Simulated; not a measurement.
# GaAs: 5 runs along one coordinate

System: GaAs (Pmm2, 2 atoms in the cell).
Method: Kohn-Sham DFT of a periodic cell, PBE0, built-in PAW, no spin polarisation.

The 5 runs differ only in the geometry, by an even scaling of the cell at fixed fractional positions. The structure derives from a Materials Project entry.

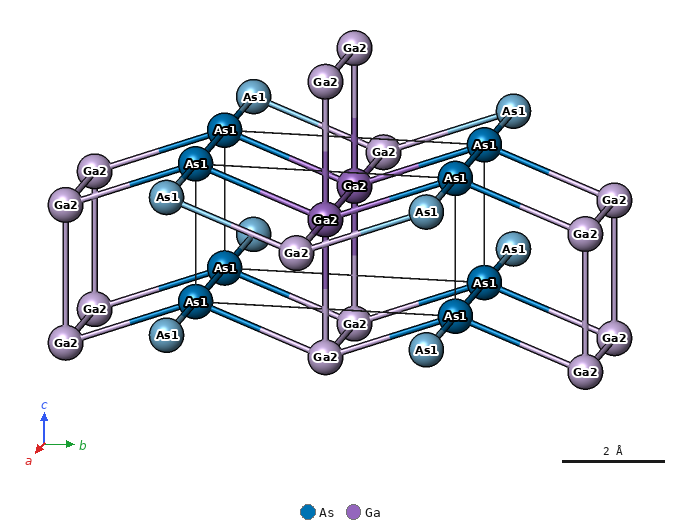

Figure 1. The structure of run 3 (ball-and-stick view of the cell of the calculation, seen slightly off an axis; neighbours outside the cell are drawn fainter; atoms are numbered from 1 in the order of the input).

### Input of run 3
```yaml
crystal:
  lattice:
    - [2.6571090161, 0.0, 0.0]
    - [0.0, 5.2341113102, 0.0]
    - [0.0, 0.0, 2.8031591608]
  atoms:
    - { symbol: As, position: [0.0, 0.0, 0.000613] }
    - { symbol: Ga, position: [0.0, 0.5, 0.649387] }
hamiltonian:
  xc: pbe0
  pseudopotentials: { kind: paw }
kpoints:
  mp_grid: { grid: [6, 4, 6] }
scf:
  occupations: { method: fermi_dirac, width: 0.05 }
output:
  forces: true
  stress: true
  eigenvalues: true
```

Command:
```bash
dft run input.yaml --threads 2 --pin off --max-ram 5632MiB --backend cpu --events-out ev --progress --plain --runs-dir out
```

Run 2 differs from it as follows:
```diff
-    - [2.6571090161, 0.0, 0.0]
-    - [0.0, 5.2341113102, 0.0]
-    - [0.0, 0.0, 2.8031591608]
+    - [2.6389090681, 0.0, 0.0]
+    - [0.0, 5.1982601076, 0.0]
+    - [0.0, 0.0, 2.783958838]
```

### Results, with one run withheld

```csv
run,volume per atom (Å³),"free energy per atom, from the lowest run given (meV)",pressure (GPa)
1,18.697,4.27,2.59
2,19.095,?,?
3,19.493,0.00,−0.58
4,20.686,19.95,−3.76
5,21.084,30.55,−4.77
```

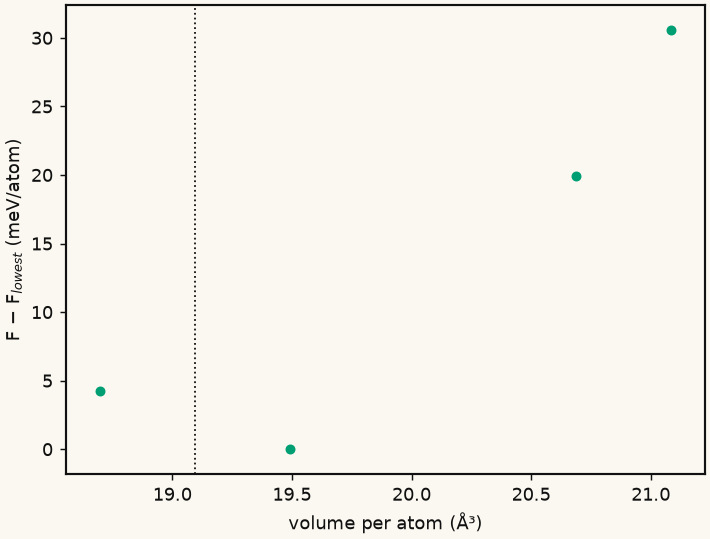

Figure 2. Free energy per atom of the runs given; the dotted line marks run 2.

Estimate the energy of run 2 from the others.

A quadratic polynomial in V^(−2/3) (the Birch–Murnaghan form), fitted to the 4 runs given, misses them by at most 0.64 meV per atom. With x = V^(−2/3) − 0.13594 Å⁻², it reads F = 4.5243 − 2992.5 x + 4.8669e+05 x² (meV per atom). At run 2 it gives 0.37 meV per atom, and the run itself gives 0.06. The slope of the fit gives a pressure −dF/dV of 0.73 GPa there, and the run prints 0.84 GPa. The two needn't agree exactly: the fit is approximate, and the printed stress is taken on a finite basis. The fit has its minimum at 19.293 Å³ per atom, where V d²F/dV² gives 69.4 GPa. Cell shape and fractional positions are held, so this is the stiffness under even scaling; the relaxed bulk modulus wasn't computed.

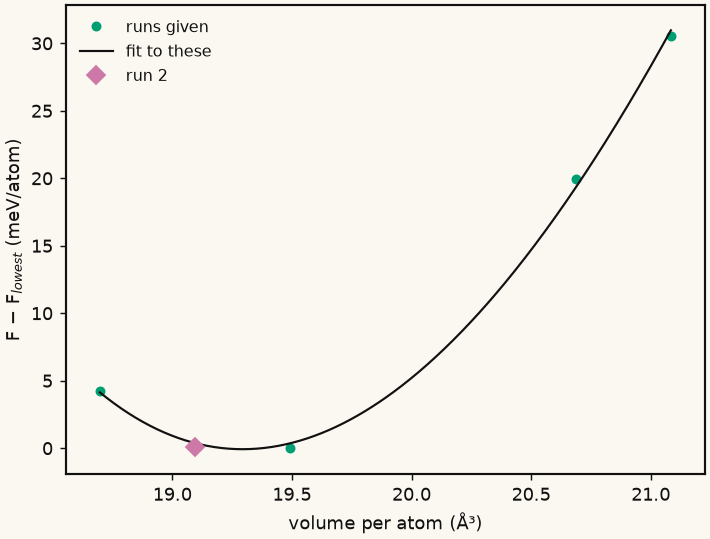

Figure 3. The fit and the withheld run.

### Output, shortened to warnings, some set-up lines, iterations and results (run 2)
```
Warning: output.stress: scf.convergence.dr2_threshold = 1e-7 eV (the SCF's general default) is looser than the 2e-10 eV advised for a printed stress (1e-10 eV for each atom of the cell: 2). What an SCF threshold leaves in a stress goes as its square root, and in the free energy as the threshold itself, and one threshold admits the most on a small cell: of the crystals measured, under no hybrid …
Warning: output.stress: scf.exx.energy_threshold = 1e-6 eV is looser than the 2e-8 eV advised for a stress under a hybrid functional (1e-8 eV for each atom of the cell: 2). Every SCF of the exchange loop can meet its threshold on dr2 while the loop round them stops early: no threshold on dr2 bounds what that leaves in the stress. Set scf.exx.energy_threshold to 2e-8 eV or tighter. The threshold …
Basis set: ecut = 420 eV, 765 PW (Γ), exchange–correlation on 36×72×40 points (8 copies of the dense FFT grid, shifted against one another)
Symmetry: 4 space group operations
k-points: 48 of 144 (time reversal used)
Initial density: superposition of atomic densities (neutral atoms: chi_scale 0, normalization atom), corrected by the library's trained network
[...]
SCF iter   1: F=—  HF=-8638.993981 eV  |F-HF|=—  |Δ(HF+E_count)|=         —  Δρ=2.72e-3  dr2=3.44e-3  ethr=1.77e-3  ⟨swp⟩=6.7  Hψ=3310  notcnv=0
SCF iter   2: F=—  HF=-8638.993615 eV  |F-HF|=—  |Δ(HF+E_count)|=   3.66e-4  Δρ=1.75e-3  dr2=1.49e-3  ethr=1.23e-5  ⟨swp⟩=2.4  Hψ=1597  notcnv=0  defer=1
SCF iter   3: F=—  HF=-8638.993430 eV  |F-HF|=—  |Δ(HF+E_count)|=   1.85e-4  Δρ=4.84e-4  dr2=1.34e-4  ethr=4.82e-7  ⟨swp⟩=3.1  Hψ=3759  notcnv=0  defer=1
SCF iter   4: F=—  HF=-8638.993289 eV  |F-HF|=—  |Δ(HF+E_count)|=   1.40e-4  Δρ=2.15e-4  dr2=1.48e-5  ethr=4.79e-7  ⟨swp⟩=4.0  Hψ=2336  notcnv=0  defer=1
SCF iter   5: F=—  HF=-8638.993291 eV  |F-HF|=—  |Δ(HF+E_count)|=   1.95e-6  Δρ=9.38e-5  dr2=3.44e-6  ethr=5.29e-8  ⟨swp⟩=3.0  Hψ=1814  notcnv=0  defer=1
[... 42 lines ...]
SCF iter  12: F=-8640.413875 eV  HF=-8640.413875 eV  |F-HF|=0.00e0  |Δ(HF+E_count)|=  9.09e-12  Δρ=4.55e-8  dr2=1.27e-12  ethr=1.00e-12  ⟨swp⟩=2.4  Hψ=1570  notcnv=0
SCF 5 converged in 12 iterations: F = -8640.413875 eV  dr2 = 1.27e-12
SCF iter   1: F=—  HF=-8640.413875 eV  |F-HF|=—  |Δ(HF+E_count)|=         —  Δρ=4.25e-7  dr2=8.60e-11  ethr=8.19e-11  ⟨swp⟩=6.3  Hψ=2154  notcnv=0
SCF iter   2: F=-8640.413875 eV  HF=-8640.413875 eV  |F-HF|=1.46e-11  |Δ(HF+E_count)|=  9.09e-11  Δρ=2.59e-7  dr2=2.52e-11  ethr=1.00e-12  ⟨swp⟩=3.9  Hψ=1878  notcnv=0
SCF 6 converged in 2 iterations: F = -8640.413875 eV  dr2 = 2.52e-11
  Residual-converged pass: ⟨swp⟩=3.0  Hψ=2013  notcnv=0  max |occ|·‖R‖ = 2.7e-7 eV (tolerance 2.7e-7 eV)  dr2=2.53e-11  dr2_onsite=1.38e-12  max |Δocc| = 5.2e-14
hybrid outer 5: dexx = +8.592e-11 eV, tail = 5.45e-11 eV, Δε = 3.88e-5 eV (about 1.22e-5 eV left of the loop's levels), ΔF = 2.43e-5 eV/Å (tail 2.78e-5)
hybrid SCF converged: 5 outer / 37 inner (+9 warm-up), last move |dexx| = 8.59e-11 eV, tail = 5.45e-11 eV
Stability not checked: this state was not tested for a lower state beside it, because the functional holds exact exchange (a hybrid, or Hartree-Fock), whose exchange loop this test does not read (fock_operator; see scf.lower_state_search)
Free energy (F): -8640.413875 eV
Frozen-core exchange: fock
Harris-Foulkes:  -8640.413875 eV  (|F-HF|=1.46e-11)
Internal energy: -8640.412179 eV  (E = F + TS)
E sigma→0 (E₀):  -8640.413027 eV
Entropy (-TS):   -0.001696 eV (-0.848 meV/atom)
Fermi energy:    10.988809 eV
--- Per-component energies (eV) ---
  E_band       = -334.538069
  E_kinetic    = 216.067781
  E_local      = -3339.228846  (includes V_loc(G=0)·N_el)
  E_nonlocal   = -247.115410
  E_hartree    = 1719.544552
  E_xc         = -114.467323
  E_vxc        = -106.126370  (∫ρ·V_xc dr)
  E_exx        = -120.296284  (= α·E_x^exact, valence–valence)
  E_paw        = -3736.244315  (= ΣΔE_a)
  E_vpaw       = -56.631679  (= ΣTr[D̂ρ^β])
  E_aug_tail   = -0.000103  (compensation charges beyond the density's cutoff)
  E_ewald      = -3017.945131
  E_core_change = -0.727099  (= ΣΔE_core)
  E_smearing   = -0.001696  (= −TS)
  E_closure    = 0.000000  (closes the sum)
  Σ components = -8640.413875   (vs F -8640.413875, Δ=0.00e0)
--- Forces (eV/Å), atoms counted from 1 ---
  atom   1  As    -0.00000000     0.00000000    -0.08025150
  atom   2  Ga     0.00000000    -0.00000000     0.08025090
  max |Σ_I F_I| component: 6.02e-7 eV/Å
--- Stress (GPa, compression-positive) ---
        1.150853      -0.000000       0.000000
       -0.000000       4.107423      -0.000000
        0.000000      -0.000000      -2.737403
  P = ⅓ Tr σ = 0.8403 GPa (8.403 kbar)
```

Warnings of the run: the exchange loop's threshold is looser than advised for the stress; the SCF threshold is looser than advised for the printed stress.

Run times: 5 timed runs behind this (PBE0 single point; inputs of 2 atoms) needed 41 to 68 s of wall time each (median 43 s), on 2 threads of Arm Neoverse V2. The hosts were shared, so the times are rough. The program was a development build.
